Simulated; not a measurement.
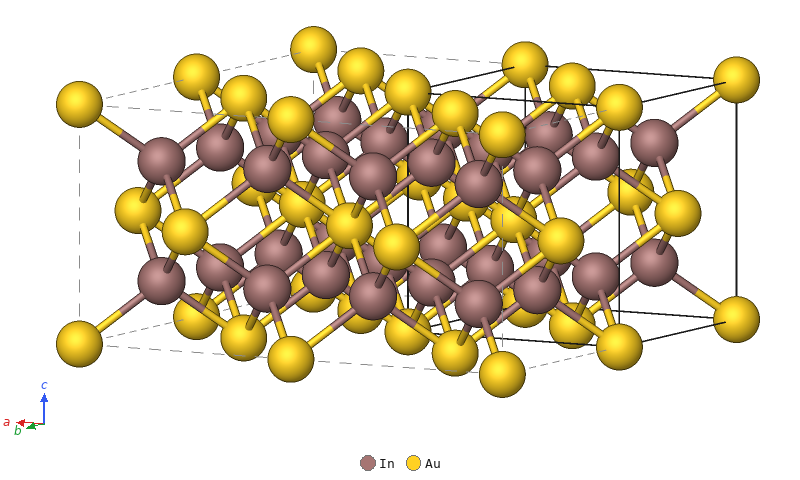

Structure drawing (ball-and-stick), viewed from a general direction. The picture spans 2×2×1 cells, one conventional unit cell being drawn with solid lines.

Give a description of the structure.

The solid is In2Au. Its lattice is face-centred cubic, its space group Fm-3m (No. 225). It belongs to the family called fluorite (CaF₂ type). The cell has 12 atoms, namely 8 In, 4 Au. Each In atom has four Au in a tetrahedral arrangement around it. The neighbours of Au are eight In in a cubic arrangement. Some metal-metal contacts may not be counted. The bonds build a three-dimensional framework.

The model was built from a structure as deposited in the Crystallography Open Database. It was relaxed with DFT PBE, scalar-relativistic, plane waves, PAW under a constraint or pressure on the cell, so some stress remains.

At this level of theory the run's own cell isn't at rest (compressed, at 60 GPa), so its distances can differ from those at equilibrium, the more so the softer the solid.

The run behind this (3 atoms in its input) took 28 s on one thread (processor not recorded). The program was a development build.
